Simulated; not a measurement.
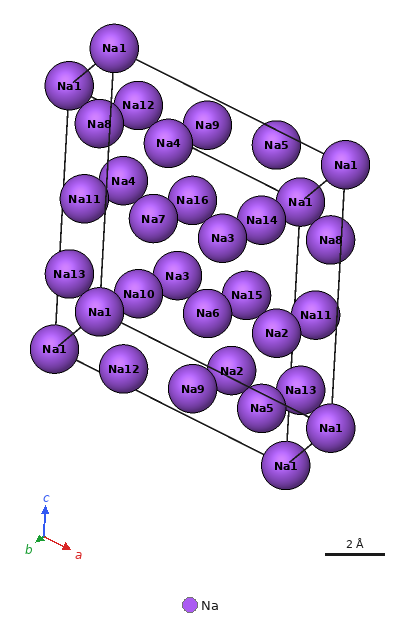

**Figure 1.** The input geometry (spheres-only view of the cell of the calculation, seen at an oblique angle; atoms are numbered from 1 in the order of the input).

## Molecular dynamics of Na (part 1 of 2)

Na (I4/mmm, 16 atoms in the cell), computed with DFT PBE, scalar-relativistic, plane waves, PAW, no spin polarisation.

The structure derives from a Materials Project entry. It belongs to a series of runs on one base structure; here: dynamics (NVT, Langevin thermostat) at 200 K, volume × 1.0. Figures and captions count atoms from 1; the log counts them from 0 in places.

**The input**
```yaml
crystal:
  lattice:
    - [-7.55316432, 0.0, 5.27455336]
    - [7.55316432, 0.0, 5.27455336]
    - [0.0, 7.55316432, -5.27455336]
  atoms:
    - { symbol: Na, position: [0.0, 0.0, 0.0] }
    - { symbol: Na, position: [0.75, 0.0, 0.25] }
    - { symbol: Na, position: [0.5, 0.0, 0.5] }
    - { symbol: Na, position: [0.25, 0.0, 0.75] }
    - { symbol: Na, position: [0.75, 0.25, 0.0] }
    - { symbol: Na, position: [0.5, 0.25, 0.25] }
    - { symbol: Na, position: [0.25, 0.25, 0.5] }
    - { symbol: Na, position: [0.0, 0.25, 0.75] }
    - { symbol: Na, position: [0.5, 0.5, 0.0] }
    - { symbol: Na, position: [0.25, 0.5, 0.25] }
    - { symbol: Na, position: [0.0, 0.5, 0.5] }
    - { symbol: Na, position: [0.25, 0.75, 0.0] }
    - { symbol: Na, position: [0.0, 0.75, 0.25] }
    - { symbol: Na, position: [0.75, 0.5, 0.75] }
    - { symbol: Na, position: [0.75, 0.75, 0.5] }
    - { symbol: Na, position: [0.5, 0.75, 0.75] }
basis:
  ecutwfc: 420
kpoints:
  mp_grid: { grid: [2, 2, 2], shift: [0.5, 0.5, 0.5] }
hamiltonian:
  xc: pbe
scf:
  occupations: { method: fermi_dirac, width: 0.05 }
  lower_state_search: "off"
  convergence: { dr2_threshold: 1.0e-07 }
output:
  forces: true
  stress: true
md:
  timestep: 6.0
  n_steps: 39
  ensemble: nvt_langevin
  temperature: 200.0
  initial_velocities: maxwell_boltzmann
  seed: 66167
  friction: 0.02
```

Command:
```bash
dft run input.yaml --threads 4 --pin off --max-ram 5120MiB --backend cpu --events-out ev --progress --plain --runs-dir out
```

**Output**
```
Warning: md: disabling space-group detection — thermal motion breaks the input geometry's symmetry, so no spatial operation reduces the k-mesh or symmetrises the density; time reversal is kept, so that k and −k are solved as one point where they differ and the mesh holds both, and exact exchange and, on two spinor components, a DFT+U term hold to it where the run has them: on two components no moment then forms, and a state that bears one, which a typed moment (crystal.atoms[].spin; refused beside efield: under a hybrid functional) reaches, can lie lower, under hf by electronvolts; crystal.symmetry.detect: false (a key that needs symmetry detection or time reversal refuses this as the deck is read) with time_reversal: false beside it drops time reversal too
Warning: output.stress: scf.convergence.dr2_threshold = 1e-7 eV (the SCF's general default) is looser than the 1.6e-9 eV advised for a printed stress (1e-10 eV for each atom of the cell: 16). What an SCF threshold leaves in a stress goes as its square root, and in the free energy as the threshold itself, and one threshold admits the most on a small cell: of the crystals measured, under no hybrid functional and no lock of the moments, on runs that ended without the residual-converged pass, on stresses that held no estimate of that error, the worst erred by over 100 MPa in a component at 1e-7 eV an atom and by under 5 at 1e-10. Set scf.convergence.dr2_threshold to 1.6e-9 eV or tighter. The threshold is an SCF's pass mark: one that does not reach it within its budget of iterations ends unconverged, or closes short of it on a stop that the run arms, and scf.convergence.dr2_threshold's page says what that costs each kind of run
Engine: dft, x86_64-unknown-linux-gnu
Pseudopotentials: kind: paw
Pseudopotential: Na, paw, valence charge 9, recommended cutoff 420 eV (normal), Na.paw
Functional definition: PBE
  parameter kappa = 0.804
  parameter beta = 0.06672455060314922
  exchange = pbe_x(kappa = kappa, mu = beta*pi^2/3)
  correlation = pbe_c(beta = beta)
Crystal: 16 atoms, lattice volume = 601.830 Å³
Basis set: ecut = 420 eV, 11825 PW (Γ), exchange–correlation on 128×128×128 points (8 copies of the dense FFT grid, shifted against one another)
Bands: 88, of which v1, the nominal top of the filled ones, is band 72 counted from 1 (71 counted from 0)
Symmetry: 1 space group operations
k-points: 4 of 8 (time reversal used)
Non-local potential: Na, projectors of the file, l = 0: 3, l = 1: 2, l = 2: 1
PAW form: soft (Blöchl's): semilocal exchange-correlation on the pseudo side does not see the compensation charge
PAW one-centre angular grid: Na, 110 points (default); XC on 64 Gauss nodes
Initial density: superposition of atomic densities (neutral atoms: chi_scale 0, normalization atom), corrected by the library's trained network
Initial wavefunctions: pseudopotential atomic-orbital guess
Functional: x = pbe(κ = 0.804, μ = 0.2195149727645171), c = pbe(β = 0.06672455060314922)
SCF iter   1: F=—  HF=-23782.116855 eV  |F-HF|=—  |Δ(HF+E_count)|=         —  Δρ=3.11e-4  dr2=3.82e-4  ethr=1.77e-3  ⟨swp⟩=7.0  Hψ=1431  notcnv=0
preconditioner: auto → Resta (q_TF=auto, 2.150 Å⁻¹)  ε∞=4.9  [insulator: Δε(μ)=0.571 eV  Ē_g=3.052 eV  σ=0.050 eV  W_gap=0.71  n_scr=86 (ndim 8)  ℏωp=6.1 eV  f_vac=0.000  D(μ)=16.97/eV (n_scr^D=134)  ε∞_Penn≈4.9]
SCF iter   2: F=—  HF=-23782.116205 eV  |F-HF|=—  |Δ(HF+E_count)|=   6.50e-4  Δρ=1.44e-4  dr2=1.25e-4  ethr=2.65e-7  ⟨swp⟩=2.5  Hψ=716  notcnv=0
SCF iter   3: F=—  HF=-23782.116668 eV  |F-HF|=—  |Δ(HF+E_count)|=   4.63e-4  Δρ=4.49e-5  dr2=1.79e-5  ethr=8.66e-8  ⟨swp⟩=2.0  Hψ=636  notcnv=0
SCF iter   4: F=—  HF=-23782.116817 eV  |F-HF|=—  |Δ(HF+E_count)|=   1.48e-4  Δρ=1.21e-5  dr2=1.62e-6  ethr=1.24e-8  ⟨swp⟩=1.8  Hψ=349  notcnv=0
iter 5 did not close the SCF: its close was put off for the readings that it lacked (scf_convergence_deferred on its scf_iter line)
SCF iter   5: F=-23782.116817 eV  HF=-23782.116817 eV  |F-HF|=1.15e-8  |Δ(HF+E_count)|=   2.30e-7  Δρ=2.42e-6  dr2=1.96e-8  ethr=1.13e-9  ⟨swp⟩=2.0  Hψ=571  notcnv=0
SCF iter   6: F=-23782.116817 eV  HF=-23782.116817 eV  |F-HF|=1.60e-9  |Δ(HF+E_count)|=   4.36e-9  Δρ=8.56e-7  dr2=2.73e-9  ethr=1.36e-11  ⟨swp⟩=1.8  Hψ=1004  notcnv=0
SCF 1 converged in 6 iterations: F = -23782.116817 eV  dr2 = 2.73e-9
  greatest PAW one-centre occupation: 0.999 electrons in one spin orbital (limit 2), on the Na atom at site 9 (counted from 0), in its partial waves of l = 0
md step     0: t =     0.00 fs  T =   187.5 K  F+E_penalty+E_count = -23782.11681678 eV  E_kin = 0.387780 eV  P_inst = 0.0510 GPa  (6 SCF iters)
Initial density: handed on by an earlier stage of this run
Initial wavefunctions: those handed on with the density
iter 1 solved again at ethr=8.73e-7 eV; its pass at ethr=3.10e-3 eV (dr2=1.26e-3 eV) is discarded
SCF iter   1: F=—  HF=-23782.113977 eV  |F-HF|=—  |Δ(HF+E_count)|=         —  Δρ=1.78e-4  dr2=1.19e-3  ethr=8.73e-7  ⟨swp⟩=2.5  Hψ=1758  notcnv=0
preconditioner: auto → Resta (q_TF=auto, 2.150 Å⁻¹)  ε∞=4.9  [insulator: Δε(μ)=0.558 eV  Ē_g=3.051 eV  σ=0.050 eV  W_gap=0.71  n_scr=86 (ndim 8)  ℏωp=6.1 eV  f_vac=0.000  D(μ)=16.94/eV (n_scr^D=134)  ε∞_Penn≈4.9]
SCF iter   2: F=—  HF=-23782.113806 eV  |F-HF|=—  |Δ(HF+E_count)|=   1.70e-4  Δρ=1.06e-4  dr2=3.86e-4  ethr=8.27e-7  ⟨swp⟩=1.0  Hψ=352  notcnv=0
SCF iter   3: F=—  HF=-23782.113756 eV  |F-HF|=—  |Δ(HF+E_count)|=   5.08e-5  Δρ=1.66e-5  dr2=4.18e-6  ethr=2.68e-7  ⟨swp⟩=2.0  Hψ=383  notcnv=0
SCF iter   4: F=—  HF=-23782.113907 eV  |F-HF|=—  |Δ(HF+E_count)|=   1.51e-4  Δρ=6.90e-6  dr2=4.42e-7  ethr=2.91e-9  ⟨swp⟩=3.0  Hψ=578  notcnv=0
SCF iter   5: F=-23782.113907 eV  HF=-23782.113907 eV  |F-HF|=1.29e-8  |Δ(HF+E_count)|=   1.07e-7  Δρ=1.51e-6  dr2=2.34e-8  ethr=6.94e-11  ⟨swp⟩=4.5  Hψ=984  notcnv=0
SCF 2 converged in 5 iterations: F = -23782.113907 eV  dr2 = 2.34e-8
  greatest PAW one-centre occupation: 0.999 electrons in one spin orbital (limit 2), on the Na atom at site 4 (counted from 0), in its partial waves of l = 0
md step     1: t =     6.00 fs  T =   120.1 K  F+E_penalty+E_count = -23782.11390681 eV  E_kin = 0.248294 eV  P_inst = 0.0279 GPa  (5 SCF iters)
[... from here on the SCF iterations and repeated set-up lines of each step are left out, up to the last step ...]
SCF 3 converged in 5 iterations: F = -23782.106974 eV  dr2 = 3.88e-8
md step     2: t =    12.00 fs  T =   127.9 K  F+E_penalty+E_count = -23782.10697358 eV  E_kin = 0.264511 eV  P_inst = 0.0345 GPa  (5 SCF iters)
SCF 4 converged in 5 iterations: F = -23782.096451 eV  dr2 = 1.15e-8
md step     3: t =    18.00 fs  T =   135.9 K  F+E_penalty+E_count = -23782.09645052 eV  E_kin = 0.281107 eV  P_inst = 0.0433 GPa  (5 SCF iters)
SCF 5 converged in 5 iterations: F = -23782.081927 eV  dr2 = 1.54e-8
md step     4: t =    24.00 fs  T =   167.6 K  F+E_penalty+E_count = -23782.08192658 eV  E_kin = 0.346534 eV  P_inst = 0.0632 GPa  (5 SCF iters)
SCF 6 converged in 4 iterations: F = -23782.061902 eV  dr2 = 5.81e-8
md step     5: t =    30.00 fs  T =   152.4 K  F+E_penalty+E_count = -23782.06190224 eV  E_kin = 0.315200 eV  P_inst = 0.0691 GPa  (4 SCF iters)
SCF 7 converged in 4 iterations: F = -23782.038859 eV  dr2 = 8.72e-8
md step     6: t =    36.00 fs  T =   140.5 K  F+E_penalty+E_count = -23782.03885918 eV  E_kin = 0.290541 eV  P_inst = 0.0781 GPa  (4 SCF iters)
SCF 8 converged in 4 iterations: F = -23782.017304 eV  dr2 = 6.83e-8
md step     7: t =    42.00 fs  T =   138.4 K  F+E_penalty+E_count = -23782.01730403 eV  E_kin = 0.286155 eV  P_inst = 0.0898 GPa  (4 SCF iters)
SCF 9 converged in 4 iterations: F = -23781.997964 eV  dr2 = 9.42e-8
md step     8: t =    48.00 fs  T =   121.8 K  F+E_penalty+E_count = -23781.99796408 eV  E_kin = 0.251948 eV  P_inst = 0.0944 GPa  (4 SCF iters)
SCF 10 converged in 4 iterations: F = -23781.981408 eV  dr2 = 8.61e-8
md step     9: t =    54.00 fs  T =   137.2 K  F+E_penalty+E_count = -23781.98140751 eV  E_kin = 0.283677 eV  P_inst = 0.1086 GPa  (4 SCF iters)
SCF 11 converged in 5 iterations: F = -23781.968409 eV  dr2 = 1.40e-8
md step    10: t =    60.00 fs  T =   143.2 K  F+E_penalty+E_count = -23781.96840931 eV  E_kin = 0.296208 eV  P_inst = 0.1165 GPa  (5 SCF iters)
SCF 12 converged in 4 iterations: F = -23781.959729 eV  dr2 = 4.80e-8
md step    11: t =    66.00 fs  T =   147.9 K  F+E_penalty+E_count = -23781.95972853 eV  E_kin = 0.305834 eV  P_inst = 0.1204 GPa  (4 SCF iters)
SCF 13 converged in 4 iterations: F = -23781.953820 eV  dr2 = 4.34e-8
md step    12: t =    72.00 fs  T =   155.7 K  F+E_penalty+E_count = -23781.95381974 eV  E_kin = 0.321995 eV  P_inst = 0.1233 GPa  (4 SCF iters)
SCF 14 converged in 4 iterations: F = -23781.948411 eV  dr2 = 6.35e-8
md step    13: t =    78.00 fs  T =   166.0 K  F+E_penalty+E_count = -23781.94841123 eV  E_kin = 0.343364 eV  P_inst = 0.1274 GPa  (4 SCF iters)
SCF 15 converged in 4 iterations: F = -23781.945350 eV  dr2 = 3.82e-8
md step    14: t =    84.00 fs  T =   189.0 K  F+E_penalty+E_count = -23781.94534951 eV  E_kin = 0.390983 eV  P_inst = 0.1349 GPa  (4 SCF iters)
SCF 16 converged in 4 iterations: F = -23781.941837 eV  dr2 = 5.34e-8
md step    15: t =    90.00 fs  T =   178.9 K  F+E_penalty+E_count = -23781.94183662 eV  E_kin = 0.369999 eV  P_inst = 0.1298 GPa  (4 SCF iters)
SCF 17 converged in 4 iterations: F = -23781.933349 eV  dr2 = 4.52e-8
md step    16: t =    96.00 fs  T =   191.6 K  F+E_penalty+E_count = -23781.93334930 eV  E_kin = 0.396314 eV  P_inst = 0.1357 GPa  (4 SCF iters)
SCF 18 converged in 5 iterations: F = -23781.918121 eV  dr2 = 1.44e-8
md step    17: t =   102.00 fs  T =   152.7 K  F+E_penalty+E_count = -23781.91812078 eV  E_kin = 0.315863 eV  P_inst = 0.1268 GPa  (5 SCF iters)
SCF 19 converged in 4 iterations: F = -23781.899647 eV  dr2 = 5.34e-8
md step    18: t =   108.00 fs  T =   126.5 K  F+E_penalty+E_count = -23781.89964736 eV  E_kin = 0.261573 eV  P_inst = 0.1255 GPa  (4 SCF iters)
SCF 20 converged in 4 iterations: F = -23781.883550 eV  dr2 = 7.22e-8
md step    19: t =   114.00 fs  T =   142.4 K  F+E_penalty+E_count = -23781.88355042 eV  E_kin = 0.294600 eV  P_inst = 0.1397 GPa  (4 SCF iters)
SCF 21 converged in 5 iterations: F = -23781.869817 eV  dr2 = 2.47e-8
md step    20: t =   120.00 fs  T =   152.1 K  F+E_penalty+E_count = -23781.86981726 eV  E_kin = 0.314492 eV  P_inst = 0.1510 GPa  (5 SCF iters)
SCF 22 converged in 4 iterations: F = -23781.857841 eV  dr2 = 7.99e-8
md step    21: t =   126.00 fs  T =   175.9 K  F+E_penalty+E_count = -23781.85784063 eV  E_kin = 0.363757 eV  P_inst = 0.1669 GPa  (4 SCF iters)
SCF 23 converged in 4 iterations: F = -23781.844399 eV  dr2 = 5.67e-8
md step    22: t =   132.00 fs  T =   181.7 K  F+E_penalty+E_count = -23781.84439867 eV  E_kin = 0.375776 eV  P_inst = 0.1767 GPa  (4 SCF iters)
SCF 24 converged in 4 iterations: F = -23781.827052 eV  dr2 = 3.12e-8
md step    23: t =   138.00 fs  T =   153.8 K  F+E_penalty+E_count = -23781.82705211 eV  E_kin = 0.318165 eV  P_inst = 0.1754 GPa  (4 SCF iters)
SCF 25 converged in 4 iterations: F = -23781.805049 eV  dr2 = 7.49e-8
md step    24: t =   144.00 fs  T =   192.2 K  F+E_penalty+E_count = -23781.80504868 eV  E_kin = 0.397551 eV  P_inst = 0.2002 GPa  (4 SCF iters)
SCF 26 converged in 4 iterations: F = -23781.776039 eV  dr2 = 5.70e-8
md step    25: t =   150.00 fs  T =   202.9 K  F+E_penalty+E_count = -23781.77603931 eV  E_kin = 0.419613 eV  P_inst = 0.2177 GPa  (4 SCF iters)
SCF 27 converged in 4 iterations: F = -23781.746680 eV  dr2 = 6.67e-8
md step    26: t =   156.00 fs  T =   137.5 K  F+E_penalty+E_count = -23781.74668021 eV  E_kin = 0.284328 eV  P_inst = 0.2068 GPa  (4 SCF iters)
SCF 28 converged in 4 iterations: F = -23781.722175 eV  dr2 = 5.15e-8
md step    27: t =   162.00 fs  T =   130.0 K  F+E_penalty+E_count = -23781.72217514 eV  E_kin = 0.268945 eV  P_inst = 0.2148 GPa  (4 SCF iters)
SCF 29 converged in 5 iterations: F = -23781.704624 eV  dr2 = 6.45e-9
md step    28: t =   168.00 fs  T =    93.7 K  F+E_penalty+E_count = -23781.70462354 eV  E_kin = 0.193861 eV  P_inst = 0.2096 GPa  (5 SCF iters)
SCF 30 converged in 4 iterations: F = -23781.699510 eV  dr2 = 5.35e-8
md step    29: t =   174.00 fs  T =   123.7 K  F+E_penalty+E_count = -23781.69951032 eV  E_kin = 0.255862 eV  P_inst = 0.2227 GPa  (4 SCF iters)
SCF 31 converged in 5 iterations: F = -23781.704874 eV  dr2 = 2.18e-8
md step    30: t =   180.00 fs  T =   140.4 K  F+E_penalty+E_count = -23781.70487401 eV  E_kin = 0.290390 eV  P_inst = 0.2252 GPa  (5 SCF iters)
SCF 32 converged in 5 iterations: F = -23781.712319 eV  dr2 = 7.55e-9
md step    31: t =   186.00 fs  T =   133.0 K  F+E_penalty+E_count = -23781.71231852 eV  E_kin = 0.275096 eV  P_inst = 0.2169 GPa  (5 SCF iters)
SCF 33 converged in 4 iterations: F = -23781.720194 eV  dr2 = 3.44e-8
md step    32: t =   192.00 fs  T =   165.7 K  F+E_penalty+E_count = -23781.72019354 eV  E_kin = 0.342727 eV  P_inst = 0.2236 GPa  (4 SCF iters)
SCF 34 converged in 4 iterations: F = -23781.728920 eV  dr2 = 7.44e-8
md step    33: t =   198.00 fs  T =   196.9 K  F+E_penalty+E_count = -23781.72892043 eV  E_kin = 0.407308 eV  P_inst = 0.2297 GPa  (4 SCF iters)
SCF 35 converged in 4 iterations: F = -23781.736271 eV  dr2 = 8.68e-8
md step    34: t =   204.00 fs  T =   204.5 K  F+E_penalty+E_count = -23781.73627069 eV  E_kin = 0.422884 eV  P_inst = 0.2277 GPa  (4 SCF iters)
SCF 36 converged in 4 iterations: F = -23781.738721 eV  dr2 = 8.66e-8
md step    35: t =   210.00 fs  T =   208.0 K  F+E_penalty+E_count = -23781.73872076 eV  E_kin = 0.430224 eV  P_inst = 0.2275 GPa  (4 SCF iters)
SCF 37 converged in 5 iterations: F = -23781.730636 eV  dr2 = 1.09e-8
md step    36: t =   216.00 fs  T =   241.3 K  F+E_penalty+E_count = -23781.73063601 eV  E_kin = 0.499135 eV  P_inst = 0.2439 GPa  (5 SCF iters)
SCF 38 converged in 5 iterations: F = -23781.715696 eV  dr2 = 1.02e-8
```

The PBE dynamics run behind this (16 atoms in its input) took 1.8 min of wall time on 4 threads (processor not recorded). The program was a development build.
